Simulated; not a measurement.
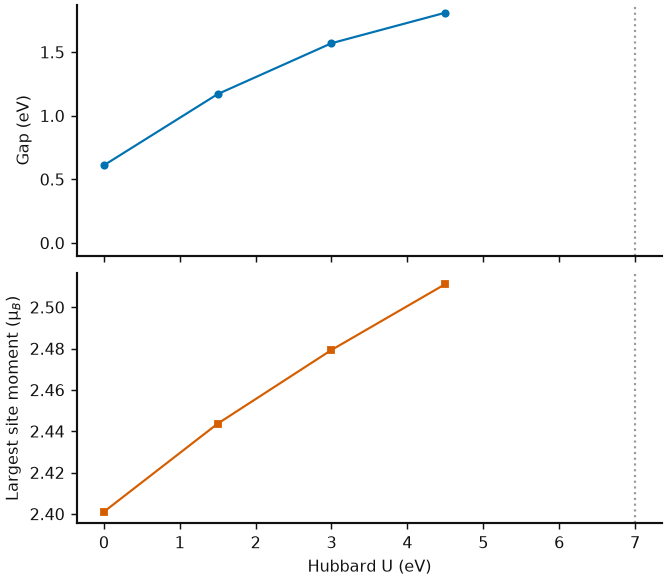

Band gap on the k mesh and largest site moment against U. One run is left out (dotted line).

System: CrAgO2, space group R-3m (No. 166), 4 atoms in the primitive cell; a = 2.985 Å, c = 18.510 Å (hexagonal axes). A Hubbard U on Cr d is varied; the state is ferromagnetic throughout. Level of theory: PBE, built-in PAW set, collinear spin, no spin-orbit coupling, 11×11×11 k mesh, 420 eV cutoff, Fermi-Dirac smearing of 0.03 eV.

```
U (eV)  gap (eV)  moment (μB)
     0      0.61         2.40
   1.5      1.17         2.44
     3      1.57         2.48
   4.5      1.81         2.51
```

Q: Estimate the gap at U = 7 eV.

A: A parabola through the gapped points gives 1.85 eV; the run gives 1.99 eV and a moment of 2.56 μB.

The gap goes from 0.61 eV at U = 0 eV to 1.99 eV at U = 7 eV. For each eV of U it grows by 0.37 eV at first and by 0.07 eV at the end. The largest site moment rises from 2.40 to 2.56 μB.

The magnetic state is the one that this start led to; another may lie lower. LDA, GGA and most meta-GGA functionals understate gaps. The size of a U depends on the program's projectors, so values don't carry over to other programs.

Timing: 5 timed runs behind this (inputs of 4 atoms) needed 12 to 32 s of wall time each (median 16 s), on 2 threads of AMD EPYC 7R43 (Zen 3). Launch command: `dft run input.yaml --threads 2 --pin off --max-ram 6144MiB --backend cpu --events-out ev --progress --plain --runs-dir out`. The hosts were shared, so the times are rough. The program was a development build.
